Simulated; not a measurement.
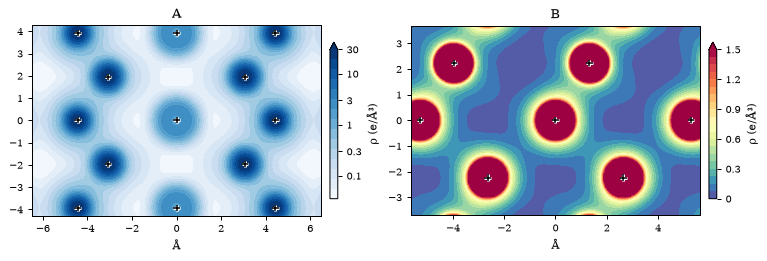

The valence electron density of 2 systems, each on a plane through atoms (crosses mark nuclei in the plane).

Level of theory: Kohn-Sham DFT of a periodic cell, PBE, built-in PAW.

System 1: NiTe$_{2}$, the (110) plane of the conventional cell. Space group P-3m1; spin-polarised.

```
Te Ni
1.0
     3.86100    0.00000    0.00000
    -1.93050    3.34372    0.00000
     0.00000    0.00000    5.29700
Te Ni
2 1
Direct
  0.66667 0.33333 0.75000
  0.33333 0.66667 0.25000
  0.00000 0.00000 0.00000
```

System 2: SrFe$_{2}$As$_{2}$, the (110) plane of the cell of the magnetic structure. Space group Fmmm; not relaxed (largest force 0.7 eV/Å); the program warned that a starting moment wasn't kept; spin-polarised.

Which map belongs to which system?

Answer. Panel A is system 2, SrFe$_{2}$As$_{2}$: the plane holds Sr, As and Fe. Fe–As (2.39 Å): the density is about 0.48 e/Å³ at the midpoint. Panel B is system 1, NiTe$_{2}$: the plane holds Te and Ni. Ni–Te (2.59 Å): ρ is about 0.43 e/Å³ halfway.

Time and hardware: of two timed runs behind this (PBE single point; inputs of 3 to 5 atoms), the shorter needed 5.7 s of wall time and the longer 96 s, on 2 threads of AMD EPYC 9R45 (Zen 5) or Intel Xeon Platinum 8488C (Sapphire Rapids). The hosts were shared, and the program was a development build.
